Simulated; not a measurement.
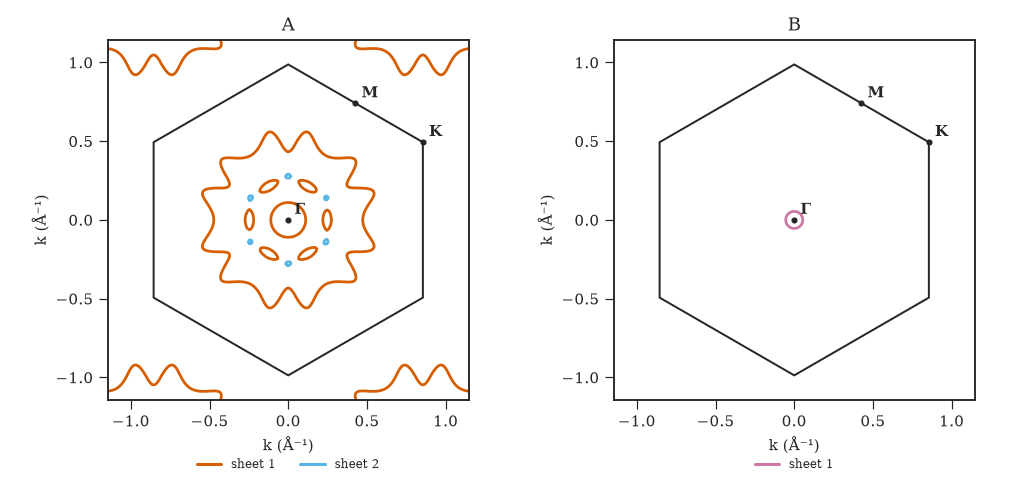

Constant-energy contours of one free-standing Bi$_{2}$TeSe$_{2}$ layer cut from the bulk crystal (space group of the slab cell P3m1) near its two band edges (0.10 eV into the valence band, 0.10 eV into the conduction band), in unknown order.

The calculation used DFT PBE, scalar-relativistic, plane waves, PAW; levels and slopes on a dense k mesh at the converged density. No spin polarisation. The levels come from a k mesh of 54×54×1 points. Cell and positions as given, without relaxation. The cell comes from a database of computed structures, not from a measurement.

Masses come from a second pass at points close to the extrema; at the energies drawn a band may no longer be parabolic.

**Which panel shows the holes and which the electrons?**

A shows the valence band (holes), B the conduction band (electrons).

**Describe the extrema and the gap.**

Valence band (extrema up to 0.10 eV from the edge): twelve equivalent maxima away from the named points and lines, principal masses 0.67 and 0.75 mₑ; six equivalent maxima on the K–Γ line, 0.02 eV below the edge, principal masses 0.31 and 0.63 mₑ. Band 39 forms the valence edge; band 38 begins 0.09 eV lower (on the K–Γ line).
Conduction band (extrema up to 0.10 eV from the edge): one minimum at Γ, mass 0.10 mₑ in all directions. Band 40 forms the conduction edge.
The gap is indirect, 0.89 eV at this level of theory, which underestimates gaps and can reorder valleys that lie close. Another valley lies within 0.05 eV of an edge.

Spin-orbit coupling, left out here, can change the gap, its kind, the place of the band edges and the masses, since the compound holds Bi, Te and Se.

Cost: 3.6 min on 2 threads of Arm Neoverse V2, on a shared host, peak memory 1.9 GiB.
